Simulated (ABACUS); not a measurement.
# Band-structure run of BN

The run: band-structure run of BN (F-43m, 2 atoms in the cell). Method and program: Kohn-Sham DFT of a periodic cell, PBE, GBRV ultrasoft 1.5 PBE, no spin polarisation (ABACUS 3.10.1).

The structure derives from a Materials Project entry. It belongs to a series of runs on one base structure; here: bands on the converged density.

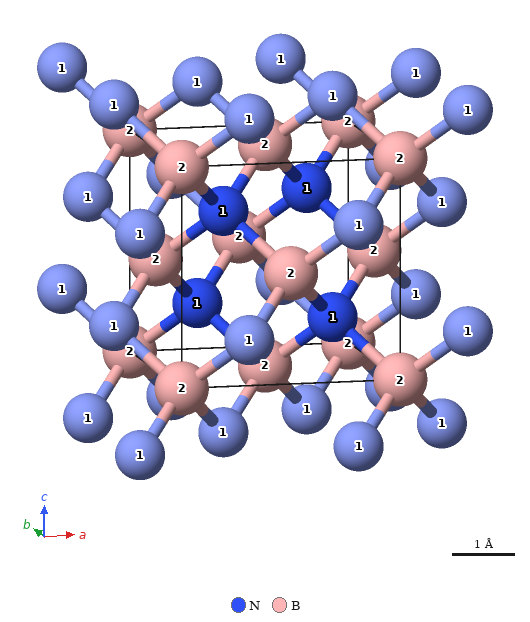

Figure 1. The input geometry (ball-and-stick view of the cell 4 times as large as that of the calculation, set on its symmetry axes, seen slightly off an axis; neighbours outside the cell are drawn fainter; atoms are numbered from 1 in the order of the input).

The input:
```
INPUT_PARAMETERS
suffix              BN
calculation         nscf
basis_type          pw
pseudo_dir          ./
symmetry            -1
dft_functional      pbe
ecutwfc             40.0
pseudo_rcut         10
nspin               1
nbands              14
ks_solver           dav
smearing_method     fd
smearing_sigma      0.00367493
scf_thr             1e-08
scf_nmax            100
mixing_type         broyden
mixing_beta         0.7
ecutrho             320.0
init_chg            file
pw_diag_thr         1e-07
out_band            1
kpar                4
```

File STRU:
```
ATOMIC_SPECIES
N 14.0070 n_pbe_v1.2.uspp.F.UPF
B 10.8100 b_pbe_v1.4.uspp.F.UPF

LATTICE_CONSTANT
4.8452022309

LATTICE_VECTORS
0.0000000000 0.7071067812 0.7071067812
0.7071067812 0.0000000000 0.7071067812
0.7071067812 0.7071067812 0.0000000000

ATOMIC_POSITIONS
Cartesian

N
0.0
1
0.3535533906 0.3535533906 0.3535533906 1 1 1

B
0.0
1
0.0000000000 0.0000000000 0.0000000000 1 1 1
```

File KPT:
```
K_POINTS
12
Line
0.00000000 0.00000000 0.00000000 10 // G
0.50000000 0.00000000 0.50000000 10 // X
0.50000000 0.25000000 0.75000000 10 // W
0.37500000 0.37500000 0.75000000 10 // K
0.00000000 0.00000000 0.00000000 10 // G
0.50000000 0.50000000 0.50000000 10 // L
0.62500000 0.25000000 0.62500000 10 // U
0.50000000 0.25000000 0.75000000 10 // W
0.50000000 0.50000000 0.50000000 10 // L
0.37500000 0.37500000 0.75000000 1 // K
0.62500000 0.25000000 0.62500000 10 // U
0.50000000 0.00000000 0.50000000 1 // X
```

Launch command:
```bash
OMP_NUM_THREADS=1 mpirun -np 4 abacus > log
```

Log:
```
ABACUS v3.10.1

               Atomic-orbital Based Ab-initio Computation at UStc

 ------------------------------------------------------------------------------------

 READING GENERAL INFORMATION
                           global_out_dir = OUT.BN/
                           global_in_card = INPUT
                               pseudo_dir = ./
                              orbital_dir =
                                    DSIZE = 4
                                    GSIZE = 1

 READING UNITCELL INFORMATION
                                    ntype = 2
                  lattice constant (Bohr) = 4.8452
              lattice constant (Angstrom) = 2.56397

 READING ATOM TYPE 1
                               atom label = N
                      L=0, number of zeta = 1
                      L=1, number of zeta = 1
                      L=2, number of zeta = 1
             number of atom for this type = 1

 READING ATOM TYPE 2
                               atom label = B
                      L=0, number of zeta = 1
                      L=1, number of zeta = 1
                      L=2, number of zeta = 1
             number of atom for this type = 1

                        TOTAL ATOM NUMBER = 2
CARTESIAN COORDINATES ( UNIT =       4.845202230900 Bohr ).
    atom                   x                   y                   z     mag                  vx                  vy                  vz
tauc_N1            0.3535533906        0.3535533906        0.3535533906  0.0000        0.0000000000        0.0000000000        0.0000000000
tauc_B1            0.0000000000        0.0000000000        0.0000000000  0.0000        0.0000000000        0.0000000000        0.0000000000

                          Volume (Bohr^3) = 80.4305
                             Volume (A^3) = 11.9186

 Lattice vectors: (Cartesian coordinate: in unit of a_0)
                   +0           +0.707107           +0.707107
            +0.707107                  +0           +0.707107
            +0.707107           +0.707107                  +0
 Reciprocal vectors: (Cartesian coordinate: in unit of 2 pi/a_0)
            -0.707107           +0.707107           +0.707107
            +0.707107           -0.707107           +0.707107
            +0.707107           +0.707107           -0.707107
 The esolver type has been set to : ksdft_pw

                PAO radial cut off (Bohr) = 10

 Read in pseudopotential file is n_pbe_v1.2.uspp.F.UPF
                     pseudopotential type = US
          exchange-correlation functional = PBE
                 nonlocal core correction = 1
                        valence electrons = 5
                                     lmax = 1
                           number of zeta = 2
                     number of projectors = 4
                           L of projector = 0
                           L of projector = 0
                           L of projector = 1
                           L of projector = 1
                PAO radial cut off (Bohr) = 10

 Read in pseudopotential file is b_pbe_v1.4.uspp.F.UPF
                     pseudopotential type = US
          exchange-correlation functional = PBE
                 nonlocal core correction = 1
                        valence electrons = 3
                                     lmax = 1
                           number of zeta = 2
                     number of projectors = 4
                           L of projector = 0
                           L of projector = 0
                           L of projector = 1
                           L of projector = 1
     initial pseudo atomic orbital number = 8

 SETUP THE ELECTRONS NUMBER
             electron number of element N = 5
       total electron number of element N = 5
             electron number of element B = 3
       total electron number of element B = 3
            AUTOSET number of electrons:  = 8
                           occupied bands = 4
                                   NBANDS = 14
                                   NLOCAL = 18

 SETUP THE PLANE WAVE BASIS
 energy cutoff for charge/potential (unit:Ry) = 160
            fft grid for charge/potential = [ 20, 20, 20 ]
                        fft grid division = [ 1, 1, 1 ]
        big fft grid for charge/potential = [ 27, 27, 27 ]
                                     nbxx = 19683
                                     nrxx = 8000

 SETUP PLANE WAVES FOR CHARGE/POTENTIAL
                    number of plane waves = 2733
                         number of sticks = 253

 PARALLEL PW FOR CHARGE/POTENTIAL
     PROC   COLUMNS(POT)             PW
        1            253           2733
 --------------- sum -------------------
        1            253           2733
                            number of |g| = 65
                                  max |g| = 93.5
                                  min |g| = 0

 energy cutoff for dense charge/potential (unit:Ry) = 320
      fft grid for dense charge/potential = [ 27, 27, 27 ]
                                     nrxx = 19683

 SETUP PLANE WAVES FOR dense CHARGE/POTENTIAL
                    number of plane waves = 7799
                         number of sticks = 511

 PARALLEL PW FOR dense CHARGE/POTENTIAL
     PROC   COLUMNS(POT)             PW
        1            511           7799
 --------------- sum -------------------
        1            511           7799
                            number of |g| = 129
                                  max |g| = 189.5
                                  min |g| = 0

----------- Double Check Mixing Parameters Begin ------------
mixing_type: broyden
mixing_beta: 0.7
mixing_gg0: 1
mixing_gg0_min: 0.1
mixing_ndim: 8
----------- Double Check Mixing Parameters End ------------

 SETUP K-POINTS
                                    nspin = 1
                                   nkstot = 102
K-POINTS DIRECT COORDINATES
 KPOINTS    DIRECT_X    DIRECT_Y    DIRECT_Z  WEIGHT
       1  0.00000000  0.00000000  0.00000000  1.0000
       2  0.05000000  0.00000000  0.05000000  1.0000
       3  0.10000000  0.00000000  0.10000000  1.0000
       4  0.15000000  0.00000000  0.15000000  1.0000
       5  0.20000000  0.00000000  0.20000000  1.0000
       6  0.25000000  0.00000000  0.25000000  1.0000
       7  0.30000000  0.00000000  0.30000000  1.0000
       8  0.35000000  0.00000000  0.35000000  1.0000
       9  0.40000000  0.00000000  0.40000000  1.0000
      10  0.45000000  0.00000000  0.45000000  1.0000
      11  0.50000000  0.00000000  0.50000000  1.0000
      12  0.50000000  0.02500000  0.52500000  1.0000
      13  0.50000000  0.05000000  0.55000000  1.0000
      14  0.50000000  0.07500000  0.57500000  1.0000
      15  0.50000000  0.10000000  0.60000000  1.0000
      16  0.50000000  0.12500000  0.62500000  1.0000
      17  0.50000000  0.15000000  0.65000000  1.0000
      18  0.50000000  0.17500000  0.67500000  1.0000
      19  0.50000000  0.20000000  0.70000000  1.0000
      20  0.50000000  0.22500000  0.72500000  1.0000
      21  0.50000000  0.25000000  0.75000000  1.0000
      22  0.48750000  0.26250000  0.75000000  1.0000
      23  0.47500000  0.27500000  0.75000000  1.0000
      24  0.46250000  0.28750000  0.75000000  1.0000
      25  0.45000000  0.30000000  0.75000000  1.0000
      26  0.43750000  0.31250000  0.75000000  1.0000
      27  0.42500000  0.32500000  0.75000000  1.0000
      28  0.41250000  0.33750000  0.75000000  1.0000
      29  0.40000000  0.35000000  0.75000000  1.0000
      30  0.38750000  0.36250000  0.75000000  1.0000
[... 72 further k points ...]

           k-point number in this process = 26
       minimum distributed K point number = 25

[... K-POINTS CARTESIAN COORDINATES: 26 rows ...]

[... K-POINTS DIRECT COORDINATES: 26 rows ...]

 SETUP PLANE WAVES FOR WAVE FUNCTIONS
     energy cutoff for wavefunc (unit:Ry) = 40
              fft grid for wave functions = [ 20, 20, 20 ]
                    number of plane waves = 537
                         number of sticks = 85

 PARALLEL PW FOR WAVE FUNCTIONS
     PROC   COLUMNS(POT)             PW
        1             85            537
 --------------- sum -------------------
        1             85            537

 SETUP NONLOCAL PSEUDOPOTENTIALS IN PLANE WAVE BASIS
 N non-local projectors:
 projector 1 L=0
 projector 2 L=0
 projector 3 L=1
 projector 4 L=1
 B non-local projectors:
 projector 1 L=0
 projector 2 L=0
 projector 3 L=1
 projector 4 L=1
      TOTAL NUMBER OF NONLOCAL PROJECTORS = 16

 Init Non-Local PseudoPotential table :
 Init Non-Local-Pseudopotential done.

                                     npwx = 360

 Make real space PAO into reciprocal space.
       max mesh points in Pseudopotential = 655
     dq(describe PAO in reciprocal space) = 0.01
                                    max q = 763

 number of pseudo atomic orbitals for N is 2
WARNING: norm of atomic wavefunction # 2 of atomic type N is 0.999999, renormalized

 number of pseudo atomic orbitals for B is 2
WARNING: norm of atomic wavefunction # 1 of atomic type B is 0.999999, renormalized
WARNING: norm of atomic wavefunction # 2 of atomic type B is 0.999862, renormalized

 -------------------------------------------
 NONSELF-CONSISTENT
 -------------------------------------------
                                 init_chg = file
 try to read charge from file
 Read in the charge density: OUT.BN//BN-CHARGE-DENSITY.restart

 PW ALGORITHM --------------- ION=   1  ELEC=   1--------------------------------
 k(1/102) Iter steps (avg)=9 threshold=1e-07
 k(2/102) Iter steps (avg)=8 threshold=1e-07
 k(3/102) Iter steps (avg)=9 threshold=1e-07
 k(4/102) Iter steps (avg)=8 threshold=1e-07
 k(5/102) Iter steps (avg)=9 threshold=1e-07
 k(6/102) Iter steps (avg)=11 threshold=1e-07
 k(7/102) Iter steps (avg)=15 threshold=1e-07
 k(8/102) Iter steps (avg)=24 threshold=1e-07
 k(9/102) Iter steps (avg)=30 threshold=1e-07
 k(10/102) Iter steps (avg)=16 threshold=1e-07
 k(11/102) Iter steps (avg)=11 threshold=1e-07
 k(12/102) Iter steps (avg)=13 threshold=1e-07
 k(13/102) Iter steps (avg)=14 threshold=1e-07
 k(14/102) Iter steps (avg)=15 threshold=1e-07
 k(15/102) Iter steps (avg)=16 threshold=1e-07
 k(16/102) Iter steps (avg)=21 threshold=1e-07
 k(17/102) Iter steps (avg)=26 threshold=1e-07
 k(18/102) Iter steps (avg)=24 threshold=1e-07
 k(19/102) Iter steps (avg)=22 threshold=1e-07
 k(20/102) Iter steps (avg)=19 threshold=1e-07
 k(21/102) Iter steps (avg)=21 threshold=1e-07
 k(22/102) Iter steps (avg)=18 threshold=1e-07
 k(23/102) Iter steps (avg)=20 threshold=1e-07
 k(24/102) Iter steps (avg)=21 threshold=1e-07
 k(25/102) Iter steps (avg)=21 threshold=1e-07
 k(26/102) Iter steps (avg)=19 threshold=1e-07
[... levels at 26 k points of this process ...]

 Density error is 0.00000000000
                          Error Threshold = 1.00000000000e-07
----------------------------------------------------------
     Energy           Rydberg                 eV
----------------------------------------------------------
 E_KohnSham     -26.7543317537       -364.0113580321
 E_KS(sigma->0) -26.7543317537       -364.0113580321
 E_Harris       -26.7543317537       -364.0113580321
 E_band         1.8323627664         24.9305744261
 E_one_elec     4.4212125246         60.1536824037
 E_Hartree      3.6253570677         49.3255134053
 E_xc           -8.5400385450        -116.1931853520
 E_Ewald        -26.2608628009       -357.2973684891
 E_entropy(-TS) 0.0000000000         0.0000000000
 E_descf        0.0000000000         0.0000000000
 E_exx          0.0000000000         0.0000000000
 E_Fermi        0.9529106783         12.9650149096
----------------------------------------------------------

 charge density convergence is achieved
 final etot is -364.01135803 eV
 EFERMI = 12.965014910 eV

 STATE ENERGY(eV) AND OCCUPATIONS    NSPIN == 1
 1/26 kpoint (Cartesian) = 0.0000 0.0000 0.0000 (331 pws)
       1       -9.09639      0.0196078
       2        11.0171      0.0196078
       3        11.0171      0.0196078
       4        11.0171      0.0196078
       5        19.7970    8.91948e-62
       6        19.7970    8.91944e-62
       7        19.7970    8.91939e-62
       8        21.2583    1.81152e-74
       9        35.6002        0.00000
      10        38.6735        0.00000
      11        38.6735        0.00000
      12        39.2851        0.00000
      13        39.2851        0.00000
      14        39.2851        0.00000

 2/26 kpoint (Cartesian) = 0.0000 0.070711 0.0000 (335 pws)
       1       -9.01580      0.0196078
       2        10.7957      0.0196078
       3        10.8094      0.0196078
       4        10.8094      0.0196078
       5        19.6564    1.48514e-60
       6        20.0721    3.63726e-64
       7        20.0721    3.63723e-64
       8        21.5133    1.10464e-76
       9        35.2367        0.00000
      10        36.5831        0.00000
      11        38.7867        0.00000
      12        39.4989        0.00000
      13        39.4989        0.00000
      14        41.5676        0.00000

 3/26 kpoint (Cartesian) = 0.0000 0.14142 0.0000 (335 pws)
       1       -8.77519      0.0196078
       2        10.1847      0.0196078
       3        10.2653      0.0196078
       4        10.2653      0.0196078
       5        19.3318    9.80911e-58
       6        20.8169    1.23542e-70
       7        20.8169    1.23541e-70
       8        22.0964    9.51478e-82
       9        32.9825        0.00000
      10        36.5133        0.00000
      11        39.1263        0.00000
      12        40.1368        0.00000
      13        40.1368        0.00000
      14        43.2360        0.00000

 4/26 kpoint (Cartesian) = 0.0000 0.21213 0.0000 (335 pws)
       1       -8.37832      0.0196078
       2        9.29594      0.0196078
       3        9.54109      0.0196078
       4        9.54109      0.0196078
       5        18.9019    5.30744e-54
       6        21.8694    8.91731e-80
       7        21.8694    8.91720e-80
       8        22.6905    6.57397e-87
       9        30.8044        0.00000
      10        37.0202        0.00000
      11        39.6921        0.00000
      12        41.1833        0.00000
      13        41.1833        0.00000
      14        44.3180        0.00000

 5/26 kpoint (Cartesian) = 0.0000 0.28284 0.0000 (347 pws)
       1       -7.83232      0.0196078
       2        8.22981      0.0196078
       3        8.76859      0.0196078
       4        8.76859      0.0196078
       5        18.3844    1.66066e-49
       6        22.9069    8.68328e-89
       7        23.0887        0.00000
       8        23.0887        0.00000
       9        29.4614        0.00000
      10        37.5645        0.00000
      11        40.4838        0.00000
      12        42.5990        0.00000
      13        42.5990        0.00000
      14        45.4433        0.00000

 6/26 kpoint (Cartesian) = 0.0000 0.35355 0.0000 (343 pws)
       1       -7.14940      0.0196078
       2        7.05481      0.0196078
       3        8.03303      0.0196078
       4        8.03303      0.0196078
       5        17.7887    2.47826e-44
       6        22.4957    3.23857e-85
       7        24.3766        0.00000
       8        24.3766        0.00000
       9        29.1979        0.00000
      10        37.9822        0.00000
      11        41.5017        0.00000
      12        44.2767        0.00000
      13        44.2767        0.00000
      14        46.9108        0.00000

[... levels at 20 further k points ...]

 --------------------------------------------
 !FINAL_ETOT_IS -364.0113580321387 eV
 --------------------------------------------

 Output bands in file: OUT.BN/BANDS_1.dat
```

Standard output:
```
ABACUS v3.10.1

               Atomic-orbital Based Ab-initio Computation at UStc

 UNIFORM GRID DIM        : 20 * 20 * 20
 UNIFORM GRID DIM(BIG)   : 27 * 27 * 27
 UNIFORM GRID DIM(DENSE) : 27 * 27 * 27
 ---------------------------------------------------------
 ---------------------------------------------------------
 SPIN    KPOINTS         PROCESSORS  THREADS
 1       102             4           4
 ---------------------------------------------------------
 Use plane wave basis
 ---------------------------------------------------------
 ELEMENT NATOM       XC
 N       1
 B       1
 ---------------------------------------------------------
 Initial plane wave basis and FFT box
 ---------------------------------------------------------
 -------------------------------------------
 NONSELF-CONSISTENT :
 -------------------------------------------
 START CHARGE      : file
 ITER       ETOT/eV          EDIFF/eV         DRHO     TIME/s
 DA1     -3.64011358e+02   0.00000000e+00   0.0000e+00   0.38
```

Key numbers:

- outcome: converged
- space group (tolerance 0.01 Å): F-43m (216)
- electrons treated: 8
- Fermi energy of the self-consistent step: 12.767 eV
- gap on the band path: 4.46 eV
- hardware: 4 threads of Intel Xeon (Granite Rapids), 16 GiB of memory available, shared host
- wall time: 0.83 s (CPU time 2.9 s)
- peak memory: 0.36 GiB
